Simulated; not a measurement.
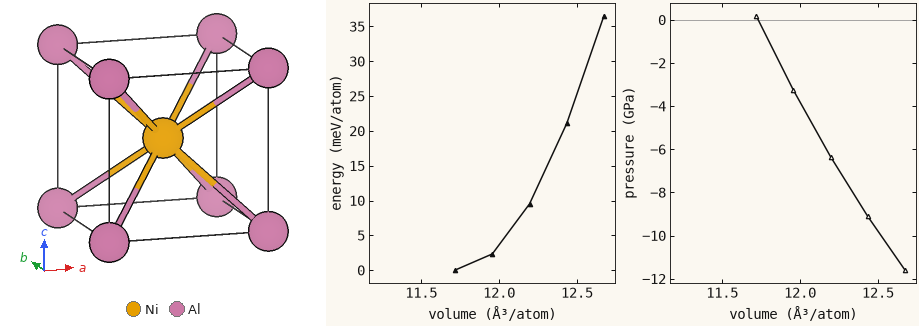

Plotted: energy and pressure against volume for AlNi, space group Pm-3m (No. 221). The conventional cell is drawn beside the plot.

Structure:
```
Ni Al
1.0
     2.88100    0.00000    0.00000
     0.00000    2.88100    0.00000
     0.00000    0.00000    2.88100
Ni Al
1 1
Direct
  0.50000 0.50000 0.50000
  0.00000 0.00000 0.00000
```

How it was computed, with an electronic-structure code: plane-wave DFT, collinear spins; energies at scaled volumes of the given cell, shape and fractions fixed, counted from the fit's minimum, third-order Birch-Murnaghan fit. Level: r2SCAN, collinear spin.

```
       setting        value
        k mesh        9×9×9
   occupations  Fermi–Dirac
smearing width      0.05 eV
    potentials   built-in PAW
   wave cutoff       500 eV
density cutoff      2000 eV
```

The points at volume 11.24 Å³/atom and 11.48 Å³/atom are left out of the plot. What values does the calculation give there?

```csv
volume (Å³/atom),energy (meV/atom),pressure (GPa)
11.24,12.27,8.31
11.48,3.11,4.03
```

Limits of the calculation: state may lie high.

Cost: the r2SCAN equation of state behind this (2 atoms in its input) took 99 s (wall time) on 2 threads of AMD EPYC (Zen 3). The host was shared with other jobs. The program was a development build.
